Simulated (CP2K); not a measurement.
System: MoS$_{2}$, space group P6_3/mmc (No. 194), 6 atoms in the cell.

```cif
data_structure
_symmetry_space_group_name_H-M 'P 1'
_symmetry_Int_Tables_number 1
_cell_length_a 3.1690
_cell_length_b 3.1690
_cell_length_c 12.3240
_cell_angle_alpha 90.000
_cell_angle_beta 90.000
_cell_angle_gamma 120.000
_cell_volume 107.18
loop_
_atom_site_label
_atom_site_type_symbol
_atom_site_fract_x
_atom_site_fract_y
_atom_site_fract_z
_atom_site_occupancy
Mo1 Mo 0.66667 0.33333 0.75000 1
Mo2 Mo 0.33333 0.66667 0.25000 1
S1 S 0.66667 0.33333 0.37700 1
S2 S 0.33333 0.66667 0.87700 1
S3 S 0.66667 0.33333 0.12300 1
S4 S 0.33333 0.66667 0.62300 1
```

Level of theory: PBEsol, POTENTIAL_UZH Mo GTH-PBE-q14, S GTH-PBE-q6; TZVP-MOLOPT-PBE-GTH basis, no spin polarisation, no spin-orbit coupling, 10×10×3 k mesh; code CP2K 2026.2.

What does the calculation give for the electronic structure? The path is Γ–M–K–Γ–A–L–H–A|L–M|K–H.

The material is gapped. The gap along this path is 0.85 eV and indirect, from the valence-band top at Γ to the conduction-band bottom between K and Γ; the smallest direct gap is 1.68 eV, at K. The top valence level at Γ is a single band, not degenerate (spin aside). The top valence band spans 1.6 eV and the lowest conduction band 1.3 eV. The direct gaps are 2.11 eV at Γ, 1.77 eV at H and 3.01 eV at L.

The potentials were made for another functional. The basis of atomic orbitals isn't converged, which shifts gaps and empty levels. Spin-orbit coupling is left out, which matters for Mo. LDA, GGA and most meta-GGA functionals understate gaps.

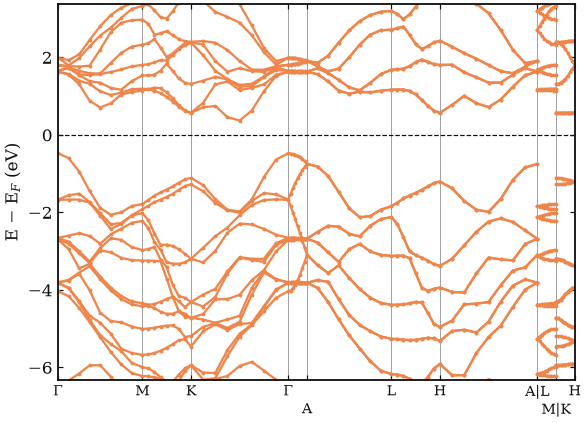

Band structure. Energies are counted from the Fermi level.

Run time: the PBEsol band structure behind this (6 atoms in its input) took 23 s of wall time on 4 MPI ranks of Arm Neoverse V2. Launch command: `OMP_NUM_THREADS=1 mpirun -n 4 cp2k.psmp -i mos2_bands.inp -o mos2_bands.out`. The host was shared with other jobs, which can slow a run.
